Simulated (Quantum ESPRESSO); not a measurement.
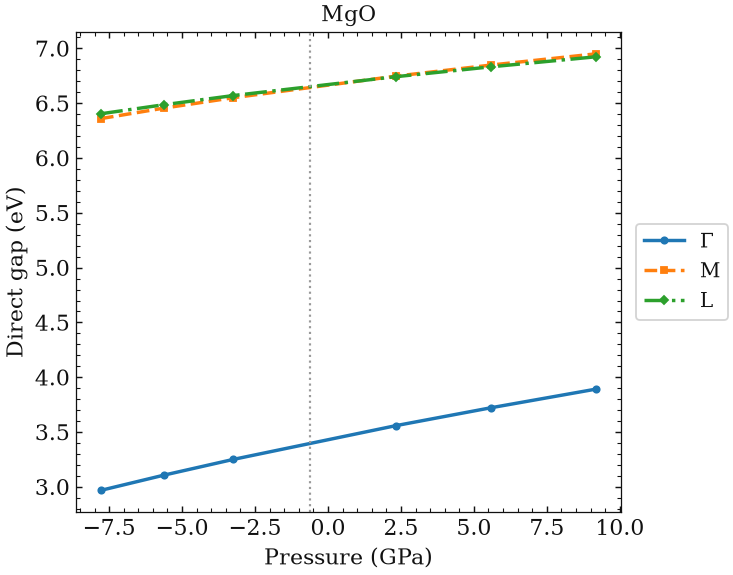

Direct gap at each named k point. One run is left out (dotted line).

System: MgO, space group P-6m2 (No. 187), 2 atoms in the cell. The cell is scaled at fixed shape and fractional positions. At 10.02 Å³/atom, a = 2.938 Å, c = 2.680 Å (hexagonal axes). Quantum ESPRESSO 7.5; PBE, SSSP 1.3 efficiency PBE, no spin polarisation, no spin-orbit coupling, 10×10×10 k mesh, 748 eV cutoff.

```csv
pressure,Γ (eV),M (eV),L (eV),volume (Å³/atom)
−7.8 GPa,2.97,6.36,6.40,10.62
−5.6 GPa,3.11,6.46,6.49,10.42
−3.2 GPa,3.25,6.55,6.57,10.22
2.3 GPa,3.56,6.75,6.74,9.82
5.6 GPa,3.72,6.85,6.83,9.62
9.2 GPa,3.89,6.95,6.92,9.42
```

Q: What does the missing run, at −0.6 GPa, give?

A: Fits through the other points give 3.40 eV at Γ, 6.65 eV at M and 6.65 eV at L (parabolas). The run itself gives 3.40, 6.65 and 6.66 eV, within 0.01 eV of the estimates.

Q: What are the pressure coefficients?

A: Straight lines through the points have slopes of +54 at Γ, +35 at M and +31 at L (meV per GPa).

The smallest gap over all k points computed is 2.59, 2.72, 2.86, 3.01, 3.16, 3.32 and 3.48 eV in turn; it lies up to 0.41 eV under the lowest value plotted. LDA, GGA and most meta-GGA functionals understate gaps. The usual form of MgO is rocksalt. The mesh misses K and H, where a smaller gap can lie.

Timing: 7 timed runs behind this (PBE single point; inputs of 2 atoms) took 10 to 26 s of wall time each (median 20 s), on one thread of Intel Xeon Platinum 8175M (Skylake/Cascade Lake). Launch command: `OMP_NUM_THREADS=1 pw.x -in pw.in > pw.out`. The hosts were shared, so the times are rough.
